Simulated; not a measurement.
Cell and atoms:

```
Al Ga N
1.0
     4.19304    0.00000    0.00000
     0.00000    4.37071    0.00000
     0.00000    0.00000    4.27409
Al Ga N
2 2 4
Direct
  0.50000 0.00000 0.50000
  0.00000 0.50000 0.50000
  0.00000 0.00000 0.00000
  0.50000 0.50000 0.00000
  0.25000 0.75000 0.72867
  0.25000 0.25000 0.27133
  0.75000 0.25000 0.72867
  0.75000 0.75000 0.27133
```

Q: What does this file describe?

A: Formula: AlGaN₂. The lattice is base-centred orthorhombic and the space group C222 (No. 21). Counting shared atoms by their share gives 2 Al, 2 Ga, 4 N, or 8 atoms. Al bonds to four N in a tetrahedral arrangement at 1.80 Å. The coordination shell of Ga holds four N in a tetrahedral arrangement at 1.91 Å. About every N there are two Al and two Ga in a tetrahedral arrangement (1.80 Å to Al, 1.91 Å to Ga). The bonds build a three-dimensional framework.

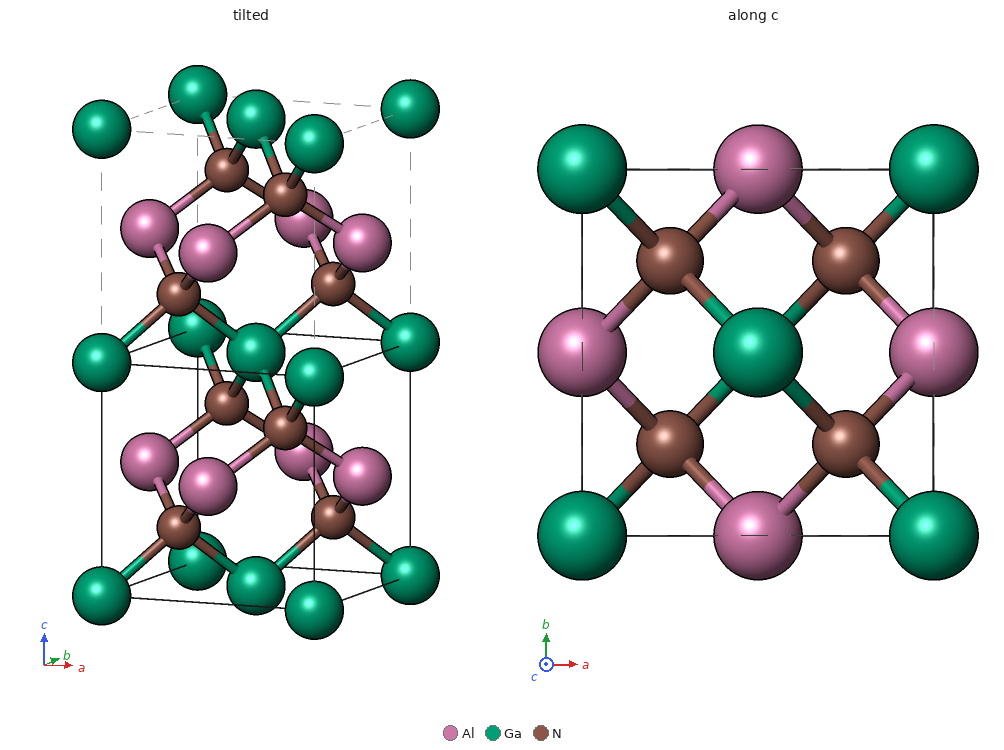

A ball-and-stick picture of a crystal structure, seen slightly off an axis and along the c axis. 1×1×2 cells are drawn; the solid outline is the conventional unit cell.

The cell started as a structure listed in the Materials Project. The cell was then strained or its atoms displaced on purpose. The program was used for an electronic-structure calculation on it.

At this level of theory the cell isn't at rest (compressed, at 32 GPa and force components up to 1.3 eV/Å), so its distances can differ from those at equilibrium, the more so the softer the solid.

Run time: the PBE single point behind this (4 atoms in its input) needed 17 s on one thread (processor not recorded). The command was `dft run input.yaml --threads 1 --pin off --max-ram 1331MiB --backend cpu --events-out ev --progress --plain --runs-dir out`. The program was a development build.
